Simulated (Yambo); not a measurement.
System: rocksalt LiF, space group Fm-3m, 2 atoms in the primitive cell; cubic a = 4.028 Å. Starting point: PBEsol, PseudoDojo 0.4.1 SR PBEsol standard, no spin polarisation, no spin-orbit coupling, 6×6×6 k mesh, 1143 eV cutoff, fixed occupations (Yambo 5.3.0). Many-body step: HF with cutoff of exchange and Vxc 84 Ry.

In PBEsol the smallest gap over these k points is 8.94 eV, with direct gaps of 8.94 eV at Γ, 10.86 eV at L and 15.65 eV at X.

### What does HF give?

Over the k points that were corrected, the smallest gap goes from 8.94 eV in PBEsol (direct at Γ) to 21.76 eV in HF (direct at Γ), a change of +12.82 eV (+143 %). Counted from the valence top, the lowest empty level moves by +12.82 eV at Γ, +13.03 eV at L and +14.07 eV at X; over the 16 points that were corrected the shifts run from +12.82 to +14.07 eV: a spread of 1.25 eV on a mean of 13.33 eV, so one scissor shift doesn't describe this level. Only two empty levels a point were corrected, so a higher one could drop under them. The top filled level also moves against the valence top, by −0.19 eV at X. Down to 3.0 eV under the top, the filled levels drop by about 0.12 eV more for each eV of depth, so the valence band is stretched by about 12 %.

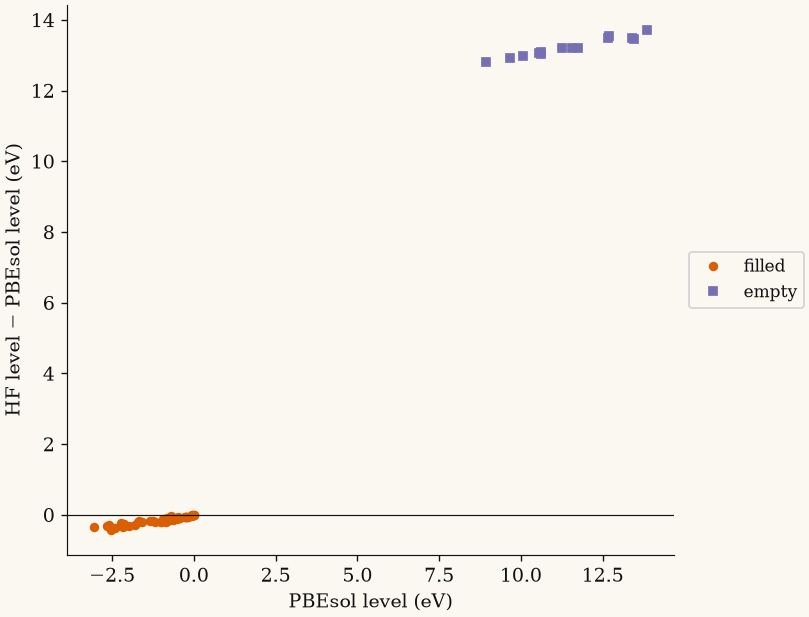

Change of each level from PBEsol to HF against its PBEsol energy, both sets counted from their own valence top. Levels over 8 eV under the top or 5 eV above the conduction bottom aren't drawn.

| k point | PBEsol direct gap (eV) | HF direct gap (eV) |
| --- | --- | --- |
| Γ | 8.94 | 21.76 |
| L | 10.86 | 23.96 |
| X | 15.65 | 29.91 |

Hartree-Fock has no screening and overstates gaps by far. The k mesh is coarse (spacing up to 0.45 Å⁻¹), so the values aren't converged.

Run time: the Yambo run behind this (2 atoms in its input) needed 10 s on one thread of Intel Xeon 6975P-C (Granite Rapids). The host was shared with other jobs, which can slow a run. The ground-state run before it isn't counted.
